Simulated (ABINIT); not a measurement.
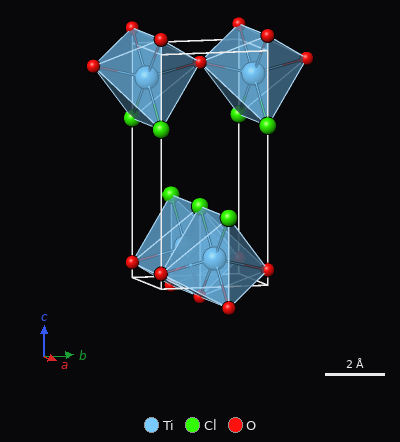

*The structure as given in the input (polyhedral view of the cell of the calculation, seen slightly off an axis; polyhedra are completed across the faces of the cell). An atom can appear more than once, as a periodic image.*

**Optical-spectrum calculation, with input and output: TiClO (part 1 of 2)**

System: TiClO (Pmmn, 6 atoms in the cell).
Method: Kohn-Sham DFT of a periodic cell, PBEsol, PseudoDojo NC SR PBEsol v0.4.1 standard, no spin polarisation (ABINIT 10.8.3).

The structure derives from an entry of the Crystallography Open Database.

## Output
```
.Version 10.8.3 of ABINIT
 DATASET    1 : space group Pm m n (# 59); Bravais oP (primitive ortho.)
================================================================================
 Values of the parameters that define the memory need for DATASET  1.
     intxc =       0    ionmov =       0      iscf =       7    lmnmax =       6
     lnmax =       6     mgfft =      90  mpssoang =       3    mqgrid =    4211
     natom =       6  nloc_mem =       1    nspden =       1   nspinor =       1
    nsppol =       1      nsym =       8    n1xccc =    2501    ntypat =       3
    occopt =       3   xclevel =       2
       mpw =        7792          nfft =      129600          nkpt =          32
================================================================================
================================================================================

 DATASET    2 : space group Pm m n (# 59); Bravais oP (primitive ortho.)
================================================================================
 Values of the parameters that define the memory need for DATASET  2.
     intxc =       0    ionmov =       0      iscf =      -3    lmnmax =       6
     lnmax =       6     mgfft =      90  mpssoang =       3    mqgrid =    4211
     natom =       6  nloc_mem =       1    nspden =       1   nspinor =       1
    nsppol =       1      nsym =       8    n1xccc =    2501    ntypat =       3
    occopt =       3   xclevel =       2
       mpw =        7792          nfft =      129600          nkpt =          32
================================================================================
================================================================================

 DATASET    3 : space group Pm m n (# 59); Bravais oP (primitive ortho.)
================================================================================
 Values of the parameters that define the memory need for DATASET  3.
     intxc =       0    ionmov =       0      iscf =       7    lmnmax =       6
     lnmax =       6     mgfft =      90  mpssoang =       3    mqgrid =    4211
     natom =       6  nloc_mem =       1    nspden =       1   nspinor =       1
    nsppol =       1      nsym =       8    n1xccc =    2501    ntypat =       3
    occopt =       3   xclevel =       2
       mpw =        7792          nfft =      129600          nkpt =          32
================================================================================
================================================================================

--------------------------------------------------------------------------------
------------- Echo of variables that govern the present computation ------------
--------------------------------------------------------------------------------
 -outvars: echo values of preprocessed input variables --------
            acell      1.0000000000E+00  1.0000000000E+00  1.0000000000E+00 Bohr
              amu      4.78800000E+01  3.54527000E+01  1.59994000E+01
          chkprim           0
      chksymtnons           0
             ecut      3.80000000E+01 Hartree
           getden1          0
           getden2          1
           getden3          0
           getwfk1          0
           getwfk2          0
           getwfk3          2
             iscf1          7
             iscf2         -3
             iscf3          7
              ixc     -116133
           jdtset        1    2    3
         kptrlatt        8    0    0      0    8    0      0    0    4
          kptrlen      5.10981944E+01
            natom           6
            nband1         30
            nband2         41
            nband3         37
           nbdbuf1          0
           nbdbuf2          4
           nbdbuf3          0
           ndtset           3
            ngfft          36      40      90
             nkpt          32
            nstep1         80
            nstep2        120
            nstep3         80
             nsym           8
           ntypat           3
           occopt           3
        optdriver1          0
        optdriver2          0
        optdriver3          8
           prtden1          1
           prtden2          0
           prtden3          1
        prtebands           0
           prteig           0
           prtevk1          0
           prtevk2          0
           prtevk3          1
            prtwf1          0
            prtwf2          1
            prtwf3          1
            rprim      6.3872743012E+00  0.0000000000E+00  0.0000000000E+00
                       0.0000000000E+00  7.1620620123E+00  0.0000000000E+00
                       0.0000000000E+00  0.0000000000E+00  1.5174500781E+01
           shiftk      5.00000000E-01  5.00000000E-01  5.00000000E-01
          spgroup          59
           tolsym      1.00000000E-06
           tolvrs1     1.00000000E-12
           tolvrs2     0.00000000E+00
           tolvrs3     0.00000000E+00
           tolwfr1     0.00000000E+00
           tolwfr2     1.00000000E-12
           tolwfr3     0.00000000E+00
           tsmear      1.83746611E-03 Hartree
            typat      1  1  2  2  3  3
         wfk_task1          0
         wfk_task2          0
         wfk_task3          7
           xangst      1.6899999988E+00  0.0000000000E+00  7.0503399952E+00
                       0.0000000000E+00  1.8949999987E+00  9.7965999933E-01
                       0.0000000000E+00  0.0000000000E+00  5.4603999963E+00
                       1.6899999988E+00  1.8949999987E+00  2.5695999982E+00
                       0.0000000000E+00  0.0000000000E+00  5.2194999964E-01
                       1.6899999988E+00  1.8949999987E+00  7.5080499949E+00
            xcart      3.1936371506E+00  0.0000000000E+00  1.3323211685E+01
                       0.0000000000E+00  3.5810310061E+00  1.8512890952E+00
                       0.0000000000E+00  0.0000000000E+00  1.0318660531E+01
                       3.1936371506E+00  3.5810310061E+00  4.8558402498E+00
                       0.0000000000E+00  0.0000000000E+00  9.8634255075E-01
                       3.1936371506E+00  3.5810310061E+00  1.4188158230E+01
             xred      5.0000000000E-01  0.0000000000E+00  8.7800000000E-01
                       0.0000000000E+00  5.0000000000E-01  1.2200000000E-01
                       0.0000000000E+00  0.0000000000E+00  6.8000000000E-01
                       5.0000000000E-01  5.0000000000E-01  3.2000000000E-01
                       0.0000000000E+00  0.0000000000E+00  6.5000000000E-02
                       5.0000000000E-01  5.0000000000E-01  9.3500000000E-01
            znucl       22.00000   17.00000    8.00000

================================================================================

 chkinp: Checking input parameters for consistency, jdtset=   1.

 chkinp: Checking input parameters for consistency, jdtset=   2.

 chkinp: Checking input parameters for consistency, jdtset=   3.

================================================================================
== DATASET  1 ==================================================================

--- !DatasetInfo
iteration_state: {dtset: 1, }
dimensions: {natom: 6, nkpt: 32, mband: 30, nsppol: 1, nspinor: 1, nspden: 1, mpw: 7792, }
cutoff_energies: {ecut:  38.0, pawecutdg:  -1.0, }
electrons: {nelect:   5.00000000E+01, charge:   0.00000000E+00, occopt:   3.00000000E+00, tsmear:   1.83746611E-03, }
meta: {optdriver: 0, ionmov: 0, optcell: 0, iscf: 7, paral_kgb: 0, }
...

 Real(R)+Recip(G) space primitive vectors, cartesian coordinates (Bohr,Bohr^-1):
 R(1)=  6.3872743  0.0000000  0.0000000  G(1)=  0.1565613  0.0000000  0.0000000
 R(2)=  0.0000000  7.1620620  0.0000000  G(2)=  0.0000000  0.1396246  0.0000000
 R(3)=  0.0000000  0.0000000 15.1745008  G(3)=  0.0000000  0.0000000  0.0659000
 Unit cell volume ucvol=  6.9417354E+02 bohr^3
 Angles (23,13,12)=  9.00000000E+01  9.00000000E+01  9.00000000E+01 degrees

 getcut: wavevector=  0.0000  0.0000  0.0000  ngfft=  36  40  90
         ecut(hartree)=     38.000   => boxcut(ratio)=   2.01263

--- Pseudopotential description ------------------------------------------------
- pspini: atom type   1  psp file is ./Ti.upf
  22.00000  12.00000  180301                  znucl, zion, pspdat
12 -116133 2 -1 1586                          pspcod,pspxc,lmax,lloc,mmax
     nproj     2     2     2

- pspini: atom type   2  psp file is ./Cl.upf
  17.00000   7.00000  180301                  znucl, zion, pspdat
12 -116133 2 -1 1028                          pspcod,pspxc,lmax,lloc,mmax
     nproj     2     2     2

- pspini: atom type   3  psp file is ./O.upf
   8.00000   6.00000  180301                  znucl, zion, pspdat
12 -116133 2 -1 936                           pspcod,pspxc,lmax,lloc,mmax
     nproj     2     2     1

   2.99535060E+03                                ecore*ucvol(ha*bohr**3)
--------------------------------------------------------------------------------

================================================================================

--- !BeginCycle
iteration_state: {dtset: 1, }
solver: {iscf: 7, nstep: 80, nline: 4, wfoptalg: 0, }
tolerances: {tolvrs: 1.00E-12, }
...

     iter   Etot(hartree)      deltaE(h)  residm     vres2
 ETOT  1  -184.03655061182    -1.840E+02 1.276E-01 1.737E+03
 ETOT  2  -181.46890250041     2.568E+00 9.176E-02 1.049E+04
 ETOT  3  -184.59860259735    -3.130E+00 1.592E-02 2.728E+02
 ETOT  4  -184.62107210399    -2.247E-02 2.051E-02 1.427E+02
 ETOT  5  -184.62544883825    -4.377E-03 4.442E-03 3.564E+01
 ETOT  6  -184.62949125312    -4.042E-03 8.557E-03 2.938E+00
 ETOT  7  -184.62985617797    -3.649E-04 3.162E-03 2.209E+00
 ETOT  8  -184.63000955375    -1.534E-04 4.906E-03 8.584E-02
 ETOT  9  -184.63008845951    -7.891E-05 4.857E-03 3.737E-02
 ETOT 10  -184.63011920574    -3.075E-05 2.544E-03 6.641E-03
 ETOT 11  -184.63013631184    -1.711E-05 4.994E-03 4.360E-03
 ETOT 12  -184.63014552806    -9.216E-06 1.796E-03 2.330E-05
 ETOT 13  -184.63015003551    -4.507E-06 3.188E-03 2.486E-04
 ETOT 14  -184.63015241068    -2.375E-06 8.474E-04 2.262E-05
 ETOT 15  -184.63015363337    -1.223E-06 1.346E-03 2.499E-05
 ETOT 16  -184.63015426085    -6.275E-07 3.686E-04 3.392E-06
 ETOT 17  -184.63015458098    -3.201E-07 5.402E-04 4.992E-06
 ETOT 18  -184.63015474431    -1.633E-07 1.745E-04 2.143E-06
 ETOT 19  -184.63015482741    -8.311E-08 3.395E-04 8.424E-07
 ETOT 20  -184.63015486950    -4.209E-08 1.077E-04 8.654E-07
 ETOT 21  -184.63015489111    -2.160E-08 2.082E-04 5.355E-09
 ETOT 22  -184.63015490199    -1.089E-08 6.532E-05 3.620E-07
 ETOT 23  -184.63015490764    -5.652E-09 1.260E-04 2.070E-08
 ETOT 24  -184.63015491049    -2.849E-09 3.924E-05 1.811E-07
 ETOT 25  -184.63015491199    -1.501E-09 7.571E-05 5.114E-08
 ETOT 26  -184.63015491275    -7.535E-10 2.347E-05 1.200E-07
 ETOT 27  -184.63015491315    -4.053E-10 4.534E-05 7.303E-08
 ETOT 28  -184.63015491335    -2.002E-10 1.400E-05 9.510E-08
 ETOT 29  -184.63015491347    -1.161E-10 2.711E-05 5.038E-08
 ETOT 30  -184.63015491353    -6.244E-11 8.342E-06 6.295E-08
 ETOT 31  -184.63015491355    -2.046E-11 1.620E-05 4.704E-08
 ETOT 32  -184.63015491357    -2.186E-11 4.969E-06 2.161E-08
 ETOT 33  -184.63015491360    -2.314E-11 9.683E-06 2.063E-08
 ETOT 34  -184.63015491358     1.370E-11 2.961E-06 1.782E-08
 ETOT 35  -184.63015491360    -1.910E-11 5.787E-06 1.819E-08
 ETOT 36  -184.63015491361    -7.844E-12 1.765E-06 1.574E-08
 ETOT 37  -184.63015491360     1.407E-11 3.460E-06 1.283E-08
 ETOT 38  -184.63015491360    -2.132E-12 1.052E-06 2.219E-10
 ETOT 39  -184.63015491361    -6.793E-12 2.070E-06 1.078E-11
 ETOT 40  -184.63015491360     3.183E-12 6.278E-07 1.281E-12
 ETOT 41  -184.63015491360     4.746E-12 1.239E-06 2.015E-12
 ETOT 42  -184.63015491361    -1.063E-11 3.748E-07 8.130E-14

 At SCF step   42       vres2   =  8.13E-14 < tolvrs=  1.00E-12 =>converged.

 Cartesian components of stress tensor (hartree/bohr^3)
  sigma(1 1)=  1.77369231E-04  sigma(3 2)=  0.00000000E+00
  sigma(2 2)=  1.29989234E-04  sigma(3 1)=  0.00000000E+00
  sigma(3 3)= -7.75564770E-05  sigma(2 1)=  0.00000000E+00

--- !ResultsGS
iteration_state: {dtset: 1, }
comment   : Summary of ground state results
lattice_vectors:
- [  6.3872743,   0.0000000,   0.0000000, ]
- [  0.0000000,   7.1620620,   0.0000000, ]
- [  0.0000000,   0.0000000,  15.1745008, ]
lattice_lengths: [   6.38727,    7.16206,   15.17450, ]
lattice_angles: [ 90.000,  90.000,  90.000, ] # degrees, (23, 13, 12)
lattice_volume:   6.9417354E+02
convergence: {deltae: -1.063E-11, res2:  8.130E-14, residm:  3.748E-07, diffor: null, }
etotal    :  -1.84630155E+02
entropy   :   0.00000000E+00
fermie    :   2.14059096E-01
cartesian_stress_tensor: # hartree/bohr^3
- [  1.77369231E-04,   0.00000000E+00,   0.00000000E+00, ]
- [  0.00000000E+00,   1.29989234E-04,   0.00000000E+00, ]
- [  0.00000000E+00,   0.00000000E+00,  -7.75564770E-05, ]
pressure_GPa:  -2.2537E+00
xred      :
- [  5.0000E-01,   0.0000E+00,   8.7800E-01, Ti]
- [  0.0000E+00,   5.0000E-01,   1.2200E-01, Ti]
- [  0.0000E+00,   0.0000E+00,   6.8000E-01, Cl]
- [  5.0000E-01,   5.0000E-01,   3.2000E-01, Cl]
- [  0.0000E+00,   0.0000E+00,   6.5000E-02,  O]
- [  5.0000E-01,   5.0000E-01,   9.3500E-01,  O]
cartesian_forces: # hartree/bohr
- [ -0.00000000E+00,   3.67147945E-31,   3.57346029E-02, ]
- [ -0.00000000E+00,  -7.34295890E-32,  -3.57346029E-02, ]
- [ -0.00000000E+00,  -7.34295890E-32,  -1.99946391E-02, ]
- [ -0.00000000E+00,  -7.34295890E-32,   1.99946391E-02, ]
- [ -0.00000000E+00,   1.46859178E-31,  -3.57845241E-03, ]
- [ -0.00000000E+00,  -2.93718356E-31,   3.57845241E-03, ]
force_length_stats: {min:   3.57845241E-03, max:   3.57346029E-02, mean:   1.97692315E-02, }
...

 Integrated electronic density in atomic spheres:
 ------------------------------------------------
 Atom  Sphere_radius  Integrated_density
    1        2.00000          9.49774101
    2        2.00000          9.49774101
    3        2.00000          5.09726616
    4        2.00000          5.09726616
    5        2.00000          6.24207421
    6        2.00000          6.24207421
================================================================================

 ----iterations are completed or convergence reached----

 Mean square residual over all n,k,spin=   64.562E-11; max=  37.476E-08
 reduced coordinates (array xred) for    6 atoms
       0.500000000000      0.000000000000      0.878000000000
       0.000000000000      0.500000000000      0.122000000000
       0.000000000000      0.000000000000      0.680000000000
       0.500000000000      0.500000000000      0.320000000000
       0.000000000000      0.000000000000      0.065000000000
       0.500000000000      0.500000000000      0.935000000000
 rms dE/dt=  2.0791E-01; max dE/dt=  5.4225E-01; dE/dt below (all hartree)
    1       0.000000000000     -0.000000000000     -0.542254759480
    2       0.000000000000      0.000000000000      0.542254759480
    3       0.000000000000      0.000000000000      0.303408666106
    4       0.000000000000      0.000000000000     -0.303408666106
    5       0.000000000000     -0.000000000000      0.054301228934
    6       0.000000000000      0.000000000000     -0.054301228934
```
